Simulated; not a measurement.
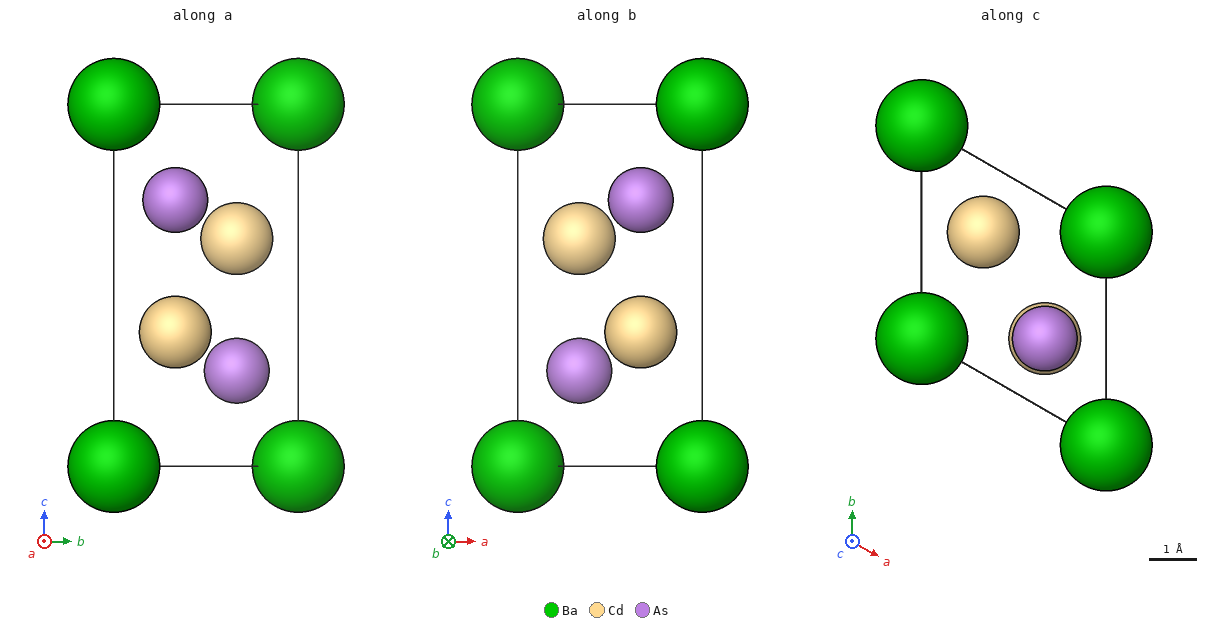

The figure gives a spheres-only picture of the atoms, viewed along the a axis, along the b axis and along the c axis. The outline marks the conventional unit cell.

The lattice constants are a = 4.549 Å, b = 4.549 Å, c = 7.734 Å, α = 90.00°, β = 90.00°, γ = 120.00°.

The composition is BaCd$_{2}$As$_{2}$.

**Which space group does it belong to?**

P-3m1 (No. 164), with Ba on 1a, Cd on 2d and As on 2d.

**What is the name of this structure type?**

CaAl₂Si₂ type.

Its origin is a structure listed in the Materials Project. Earlier steps of the study may have refined or changed the cell and positions. The program was used for an electronic-structure calculation on it.

The HSE06 single point behind this (5 atoms in its input) took 2.5 min (wall time) on 4 threads of Intel Xeon at 2.5 GHz (Skylake/Cascade Lake), with a peak memory of 3.2 GiB. The host was shared with other jobs. The program was a development build.
